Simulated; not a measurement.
System: CdI2-type PtSe2, space group P-3m1 (No. 164), 3 atoms in the cell.

Space group P-3m1 (No. 164). a = 3.724 Å, b = 3.724 Å, c = 5.062 Å, α = 90.00°, β = 90.00°, γ = 120.00°
```tsv
atom	site	symmetry	x	y	z
Pt	1a	-3m.	0.0000	0.0000	0.0000
Se	2d	3m.	0.6667	0.3333	0.7500
```

PBEsol, built-in PAW, no spin polarisation, no spin-orbit coupling, 8×8×5 k mesh in the self-consistent step, 420 eV cutoff, Fermi-Dirac smearing of 0.05 eV.

What does the calculation give for the electronic structure?

It is a metal. The density of states is about 0.33 per eV and cell at the Fermi level (mean within 0.1 eV) and changes fast nearby: within 0.3 eV it runs from 0.21 to 1.4 per eV and cell. Over the range shown, the centre of the Pt d weight lies 3.7 eV below the Fermi level, and about 85 % of the shell is filled. The tallest peak in the window is at −3.5 eV.

The density of states comes from the program's own step for it, whose mesh and broadening can differ from those of the self-consistent step. Spin-orbit coupling is left out, which matters for Pt and Se. The PAW data sets were made with another functional.

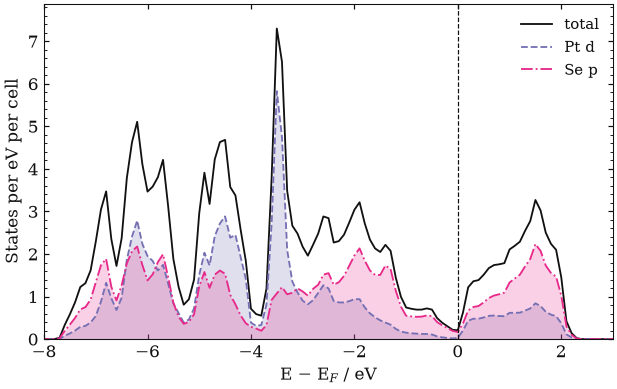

Density of states. Energies are counted from the Fermi level. The partial curves are projected on Löwdin-orthogonalised atomic shells.

Run time: the run behind this (3 atoms in its input) took 3.1 s on 2 threads of Intel Xeon 6975P-C (Granite Rapids), with a peak memory of 0.45 GiB. The command was `dft run input.yaml --threads 2 --pin off --max-ram 5632MiB --backend cpu --events-out ev --progress --plain --runs-dir out`. The host was shared, so the time is rough. The program was a development build.
